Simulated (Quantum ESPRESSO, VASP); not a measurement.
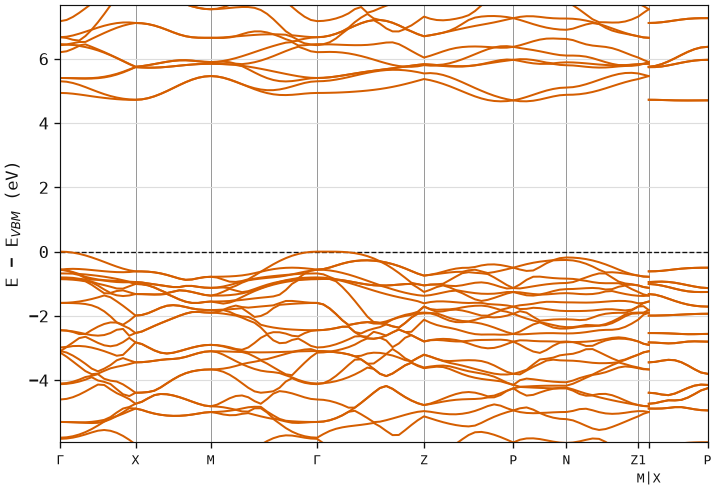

Band structure. Energies are counted from the top of the valence band.

Q: Which system does the plot belong to?
A. Al2O3, space group R-3 (No. 148), 10 atoms in the primitive cell (a = 4.798 Å, c = 13.388 Å (hexagonal axes)); LDA
B. ZrSiO4, space group I4_1/amd, 12 atoms in the primitive cell (a = 6.607 Å, c = 5.982 Å (tetragonal axes)); PBEsol
C. CaRh2P2, space group I4/mmm, 5 atoms in the primitive cell (a = 4.016 Å, c = 9.667 Å (tetragonal axes)); PBEsol+U

A: B. The bands leave a gap. The gap along this path is 4.68 eV and indirect, from the valence-band top at Γ to the conduction-band bottom between Z and P; the smallest direct gap is 4.94 eV, at Γ. At P the lowest conduction band lies only 0.03 eV higher. The top valence level at Γ is a single band, not degenerate (spin aside). The top valence band spans 0.9 eV and the lowest conduction band 0.8 eV. A body-centred tetragonal lattice: the path Γ–X–M–Γ–Z–P–N–Z1–M|X–P runs through the special points of its Brillouin zone.

Level of theory: PBEsol, PseudoDojo 0.4.1 SR PBEsol standard, no spin polarisation, no spin-orbit coupling, 4×4×4 k mesh, 1143 eV cutoff, Fermi-Dirac smearing of 0.05 eV; code Quantum ESPRESSO.

LDA, GGA and most meta-GGA functionals understate gaps. In reduced coordinates of the cell that was run, X is (0, 0, 0.5), M is (−0.5, 0.5, 0.5), Z is (0.455, 0.455, −0.455), P is (0.25, 0.25, 0.25), N is (0, 0.5, 0) and Z1 is (−0.455, 0.545, 0.455).

Wall times: Quantum ESPRESSO (12 atoms), 35 min on one thread. Between them, the runs used one thread of various Arm Neoverse and Intel Xeon processors. The hosts were shared with other jobs, which can slow a run. Quantum ESPRESSO was version 7.5.
